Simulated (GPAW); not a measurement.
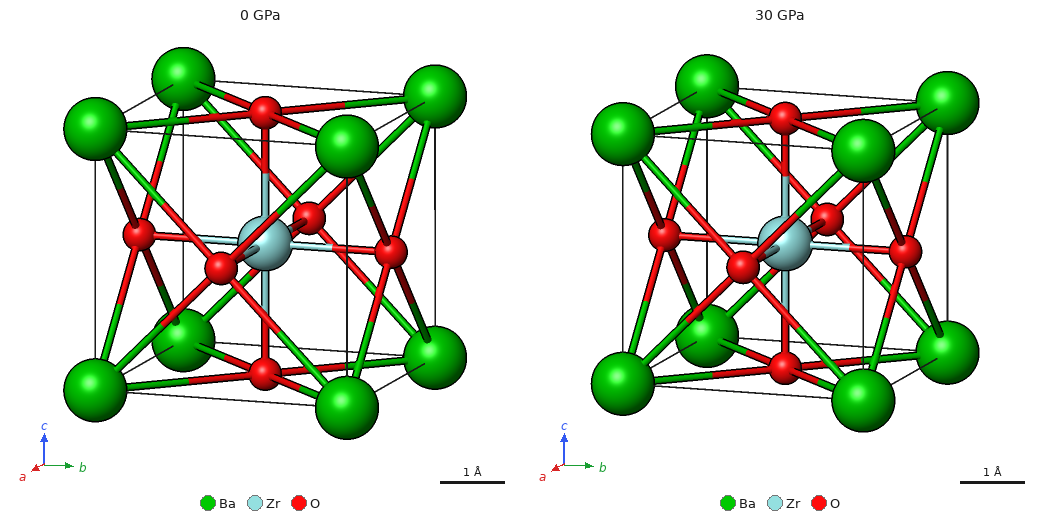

BaZrO₃, cubic perovskite, space group Pm-3m (No. 221), relaxed (cell and atoms) under a series of hydrostatic pressures; the conventional cell is drawn at the lowest and the highest, to one scale (sticks follow a distance rule). The start was a structure as deposited in the Crystallography Open Database.

Alike in all runs: GPAW 26.7.0; functional PBEsol; potentials PAW data sets generated in the run's folder for this functional; cutoff 800 eV; k mesh 6 × 6 × 6 on the run's cell of 5 atoms; occupations fermi-dirac, width 0.05 eV; no spin polarisation; no spin-orbit coupling.

| pressure (GPa) | volume (Å³/atom) | a (Å) | gap (eV) |
| --- | --- | --- | --- |
| 0.0 | 14.584 | 4.178 | 3.13 |
| 2.1 | 14.407 | 4.161 | 3.16 |
| 5.0 | ? | ? | ? |
| 9.9 | 13.817 | 4.103 | 3.24 |
| 19.8 | 13.227 | 4.044 | 3.32 |
| 30.0 | 12.722 | 3.992 | 3.34 |

Q: Fit a third-order Birch-Murnaghan equation to the rows given and use it to fill in the volume that is left out.

A: The fit gives V0 = 14.59 Å³/atom, B0 = 163 GPa and B0′ = 4.3, which puts the volume at 5.0 GPa at 14.17 Å³/atom. The run gave volume 14.173 Å³/atom; a 4.138 Å; gap 3.19 eV.

Q: How does the gap move over the whole range?

A: It widens from 3.13 to 3.34 eV.

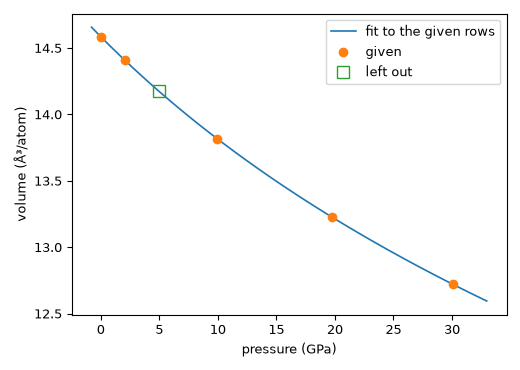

Volume against pressure, with the fit. The structure was kept in its own symmetry, so a change to another phase within this range wouldn't be seen. Gaps are the least found among the computed k-points, which can miss the band edges.

Caveat: the grids may change between steps.

Time and hardware: 6 timed runs behind this (PBEsol cell relaxation; inputs of 5 atoms) took 2.1 to 2.8 min of wall time each (median 2.7 min), on one thread of Arm Neoverse V2. The hosts were shared with other jobs, which can slow a run.
